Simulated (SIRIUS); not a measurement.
System: Cr, space group Cmcm (No. 63).

The given structure:
```xyz
2
Lattice="1.1471 -2.4670 0.0000 1.1471 2.4670 0.0000 0.0000 0.0000 4.0643" Properties=species:S:1:pos:R:3 pbc="T T T"
Cr    1.1471   -1.8282    3.0482
Cr    1.1471    1.8282    1.0161
```

How it was computed, with SIRIUS 7.12.0: all-electron LAPW DFT, collinear spins; energies at scaled volumes of the given cell, shape and fractions fixed, counted from the fit's minimum, third-order Birch-Murnaghan fit. Level: PBEsol, collinear spin.

k mesh 13×13×7; occupations Fermi–Dirac; smearing width 0.05 eV; potentials all electron FP LAPW; program settings basis apw+lo standard, gk cutoff 4.21 1/bohr, pw cutoff 22 1/bohr.

Describe the result: the energy against volume. The volume takes the values 10.81, 11.04, 11.27, 11.50, 11.73, 11.96, 12.19 Å³/atom.

A third-order Birch–Murnaghan fit gives V0 = 11.41 Å³/atom, B0 = 260 GPa and B′ = 4.3. The energy is 28.31 meV/atom at volume 10.81 Å³/atom and 38.47 meV/atom at 12.19 Å³/atom; the lowest computed point is at volume 11.50 Å³/atom (0.56 meV/atom).

```
volume (Å³/atom)  energy (meV/atom)
           10.81              28.31
           11.04              10.38
           11.27               1.44
           11.50               0.56
           11.73               6.92
           11.96              19.75
           12.19              38.47
```

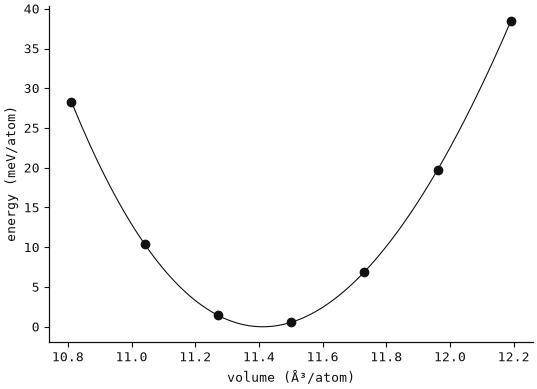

Limits of the calculation: the atomic fractions, and in a volume scan the shape, are frozen while scaling, which makes layered, chain and framework solids too stiff.

Time and hardware: the PBEsol equation of state behind this (2 atoms in its input) needed 19 min (wall time) on 2 threads of Arm Neoverse V1. The host was shared with other jobs, which can slow a run.
